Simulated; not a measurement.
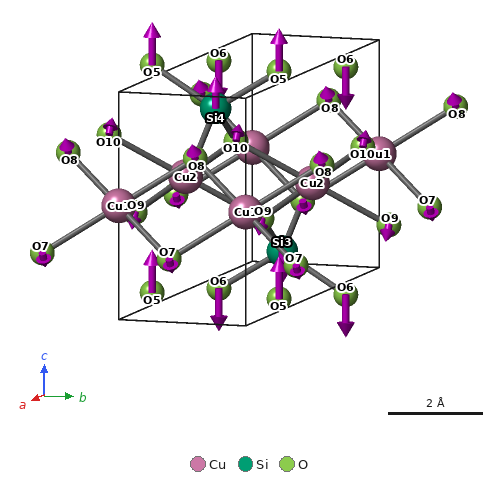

This is a relaxation of solid CuSiO3 (set up in Pmma). The starting structure is drawn; purple arrows show the displacements (the part carried along by the change of the cell is left out), 5 times their true length.

A ball-and-stick model of the cell of the calculation, seen slightly off an axis.

The run lets cell and atoms move.

Computed with an electronic-structure code, Kohn-Sham DFT of a periodic cell, PBEsol with D4, built-in PAW.

The input:
```yaml
crystal:
  lattice:
    - [8.958139, 0.0, 0.0]
    - [0.0, 2.860253, 0.0]
    - [0.0, 0.0, 4.918236]
  atoms:
    - { symbol: Cu, position: [0.0, 0.0, 0.5] }
    - { symbol: Cu, position: [0.5, 0.0, 0.5] }
    - { symbol: Si, position: [0.25, 0.5, 0.122141] }
    - { symbol: Si, position: [0.75, 0.5, 0.877859] }
    - { symbol: O, position: [0.75, 0.0, 0.054768] }
    - { symbol: O, position: [0.25, 0.0, 0.945232] }
    - { symbol: O, position: [0.097254, 0.5, 0.304343] }
    - { symbol: O, position: [0.902746, 0.5, 0.695657] }
    - { symbol: O, position: [0.402746, 0.5, 0.304343] }
    - { symbol: O, position: [0.597254, 0.5, 0.695657] }
hamiltonian:
  xc: pbesol
  pseudopotentials: { kind: paw }
  dispersion: d4
kpoints:
  mp_grid: { grid: [3, 9, 6] }
scf:
  occupations: { method: fermi_dirac, width: 0.05 }
output:
  forces: true
  stress: true
  eigenvalues: true
relax:
  f_tol: 0.01
  max_steps: 40
  cell: { stress_tol: 0.05 }
```

Run as
```bash
dft run input.yaml --threads 4 --pin off --max-ram 11264MiB --backend cpu --events-out ev --progress --plain --runs-dir out
```

> What happened in the run?

After 9 accepted moves (13 points after the start) the energy has fallen by 0.162 eV per cell of the calculation. The largest force component goes from 0.47 to 0.00063 eV/Å. Pressure: −4.63 GPa at the start and −0.01 GPa at the end. The line search rejected the trial step at point 3 of the run, counted from 0. At 3 points the geometry stayed and the basis and grid were re-selected for the new cell (energy shift of 27.0 meV per cell of the calculation at most each time). The largest moves relative to the cell, 0.19 Å, are those of O5 and O6. O6 goes along −c. By element the largest moves are O 0.19 Å, Si 0.14 Å. Cu stays in place. The drawn cell changes as follows: a 8.958 → 8.583 Å (−4.2 %), b 2.860 → 2.854 Å (−0.2 %), c 4.918 → 4.615 Å (−6.2 %); the volume changes by −10.3 %. Near-neighbour distances that change, for instance: Cu1–O7 1.931 → 1.899 Å, Si3–O6 1.674 → 1.668 Å. The space group stays Pmma (No. 51). The run took 25 s on 4 threads of AMD EPYC 9R45 96-Core Processor (Zen 5), with other jobs on the host, peak memory 0.67 GiB.
